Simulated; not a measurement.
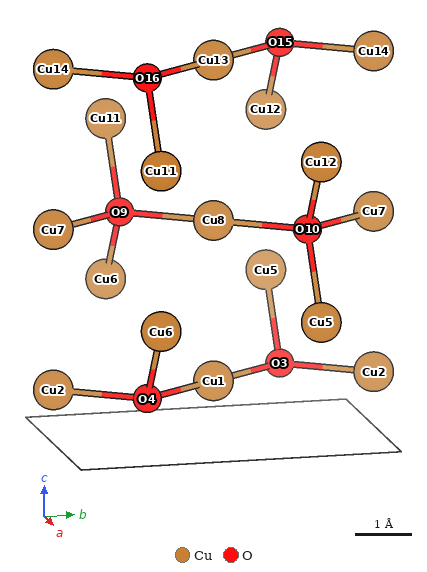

This is the input geometry for a constrained relaxation of a slab of composition Cu$_{5}$O$_{3}$ (cut from the Pn-3m phase). A ball-and-stick model of the cell of the calculation, outlined in the plane, without the vacuum (origin shifted), seen slightly off an axis.

Case: clean slab, lower half held. The slab is the (1 1 0) face of Cu2O. 6 atoms are held fixed.

Level of theory: DFT PBEsol, scalar-relativistic, plane waves, PAW.

Input
```yaml
crystal:
  lattice:
    - [4.2223527955, 0.0, 0.0]
    - [0.0, 5.9713085886, 0.0]
    - [0.0, 0.0, 22.9713085886]
  atoms:
    - { symbol: Cu, position: [0.25, 0.25, 0.3700268083] }
    - { symbol: Cu, position: [0.25, 0.75, 0.3700268083] }
    - { symbol: O, position: [0.0, 0.5, 0.3700268083] }
    - { symbol: O, position: [0.5, 0.0, 0.3700268083] }
    - { symbol: Cu, position: [0.75, 0.5, 0.4350134042] }
    - { symbol: Cu, position: [0.75, 0.0, 0.4350134042] }
    - { symbol: Cu, position: [0.25, 0.75, 0.5] }
    - { symbol: Cu, position: [0.25, 0.25, 0.5] }
    - { symbol: O, position: [0.0, 0.0, 0.5] }
    - { symbol: O, position: [0.5, 0.5, 0.5] }
    - { symbol: Cu, position: [0.75, 0.0, 0.5649865958] }
    - { symbol: Cu, position: [0.75, 0.5, 0.5649865958] }
    - { symbol: Cu, position: [0.25, 0.25, 0.6299731917] }
    - { symbol: Cu, position: [0.25, 0.75, 0.6299731917] }
    - { symbol: O, position: [0.0, 0.5, 0.6299731917] }
    - { symbol: O, position: [0.5, 0.0, 0.6299731917] }
basis:
  ecutwfc: 420
kpoints:
  mp_grid: { grid: [7, 5, 1] }
hamiltonian:
  xc: pbesol
scf:
  occupations: { method: gaussian, width: 0.05 }
output:
  forces: true
  eigenvalues: true
relax:
  adjacent_minimum: "off"
  f_tol: 0.03
  max_steps: 70
  constraints: [{ sites: [0, 1, 2, 3, 4, 5] }]
efield:
  axis: 3
  dipole_correction: true
  ramp_width: 0.04
```

Command:
```bash
dft run input.yaml --threads 4 --pin off --max-ram 10240MiB --backend cpu --events-out ev --progress --plain --runs-dir out
```

Question: Predict the outcome.

Answer: After 3 geometry steps the energy has fallen by 0.234 eV per cell of the calculation. Largest force component left free by the constraints: 0.65 eV/Å at the start, 0.026 eV/Å at the end. The largest moves, 0.28 Å, are those of Cu13 and Cu14. Cu13 goes along the normal (−c). Largest moves by element: Cu 0.28 Å, O 0.11 Å. The cell stays as it was. Near-neighbour distances that change, for instance: Cu11–O16 1.828 → 1.794 Å, O10–Cu12 1.828 → 1.844 Å, Cu5–O10 1.828 → 1.822 Å. Among the angles between lasting bonds that change: O15–Cu13–O16 180.0° → 167.0°, Cu11–O16–Cu13 109.5° → 104.0°, Cu13–O16–Cu14 109.5° → 112.7°.

Step by step:

```json
{"step": "0", "E − E(0), meV/atom": "0.00", "largest force component, eV/Å": "0.6465"}
{"step": "1", "E − E(0), meV/atom": "-9.27", "largest force component, eV/Å": "0.4031"}
{"step": "2", "E − E(0), meV/atom": "-14.57", "largest force component, eV/Å": "0.0654"}
{"step": "3", "E − E(0), meV/atom": "-14.63", "largest force component, eV/Å": "0.0257"}
```

The end point in the same view:

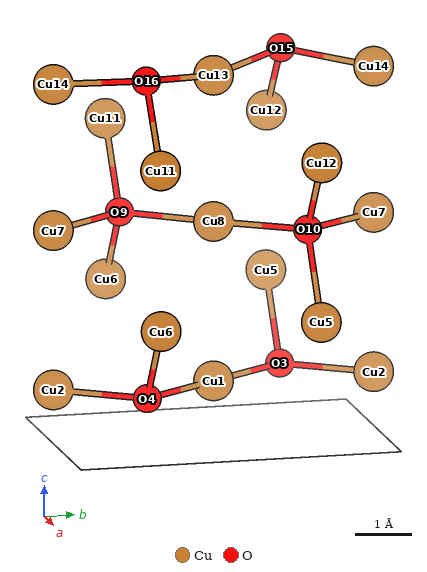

A run of the PBEsol relaxation behind this (16 atoms in its input) took 2.8 min of wall time on 4 threads of Intel Xeon Platinum 8259CL (Skylake/Cascade Lake), with a peak memory of 2.1 GiB. The host was shared with other jobs. The program was a development build.
